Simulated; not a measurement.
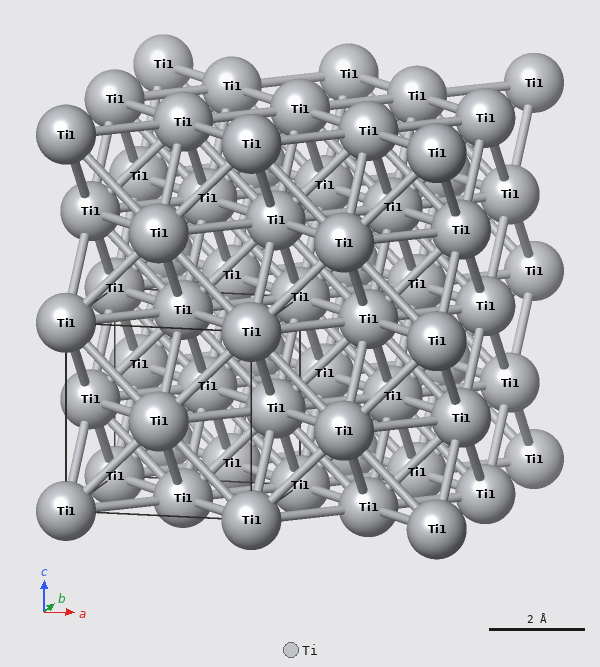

This is a crystal of Ti (set up in Fm-3m). A ball-and-stick model of the conventional cell (4 times the calculation's cell), repeated 2 × 2 × 2 with one cell outlined, seen slightly off an axis. Lengths and directions refer to the drawn axes.

Method: DFT, PBE, PAW with the program's default frozen-core files, scalar-relativistic. Set-up: plane-wave cutoff 420 eV; k-point mesh 15 × 15 × 15; occupations fermi dirac; smearing width 0.05 eV; no spin polarisation.

Change: The cell is strained by 0.0 % along c and −1.0 % across it (volume −2.0 %), the atoms keeping their fractional coordinates. No relaxation follows.

**What is the effect?**

The energy rises by 12.0 meV per atom. Pressure: 4.5 GPa before, 7.0 GPa after. The principal stresses (compression positive) are 6.8 GPa along c and 7.2 GPa across it. All forces vanish by symmetry. Near-neighbour distances before and after: Ti–Ti 2.871 → 2.842 to 2.857 Å. The space group (tolerance 0.01 Å) goes from Fm-3m (No. 225) to I4/mmm (No. 139).

Cost: of two timed runs behind this, the shorter took 1.9 s of wall time and the longer 4.3 s, on one thread of Intel Xeon 6975P-C (Granite Rapids). Launch command: `dft run input.yaml --threads 1 --pin off --max-ram 3072MiB --backend cpu --events-out ev --progress --plain --runs-dir out`. The hosts were shared, and the program was a development build.
